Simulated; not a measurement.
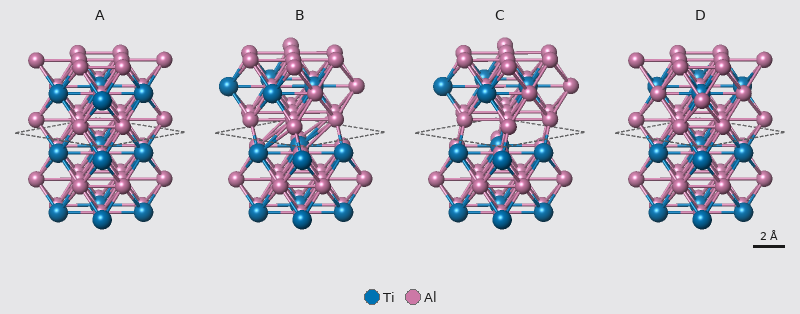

A scan of crystalline TiAl$_{3}$ (Pm-3m) along one coordinate. A ball-and-stick model of the layers on both sides of the dashed plane, seen from the side, nearly along that plane.

The calculation used DFT PBEsol, scalar-relativistic, plane waves, PAW. Settings: plane-wave cutoff 420 eV; k-point mesh 12 × 12 × 4; occupations gaussian; smearing width 0.15 eV; no spin polarisation. Energies (free energies at the smearing named) are counted from the relaxed crystal.

> Which coordinate changes from frame to frame?

The crystal above a cut along the (1 0 0) plane of the conventional cell (between a plane of Al/Ti below and one of Al above, 1.97 Å apart) is slid rigidly by fractions of an in-plane lattice vector 5.58 Å long (a generalised stacking fault). In the frames the slip is 0.00 (A), 0.167 (B), 0.333 (C), 0.50 (D). One cut stands in each cell, which starts 11.8 Å high; nothing is relaxed, and the dashed outline marks the cut. Their energies are 0 mJ/m², 1347 mJ/m², 1403 mJ/m², 57 mJ/m².

Run times: 4 of the runs behind this (PBEsol single point; inputs of 12 atoms) took 29 to 97 s of wall time each, on 2 threads of Arm Neoverse V1 or Arm Neoverse V2. The hosts were shared, so the times are rough. The program was a development build.
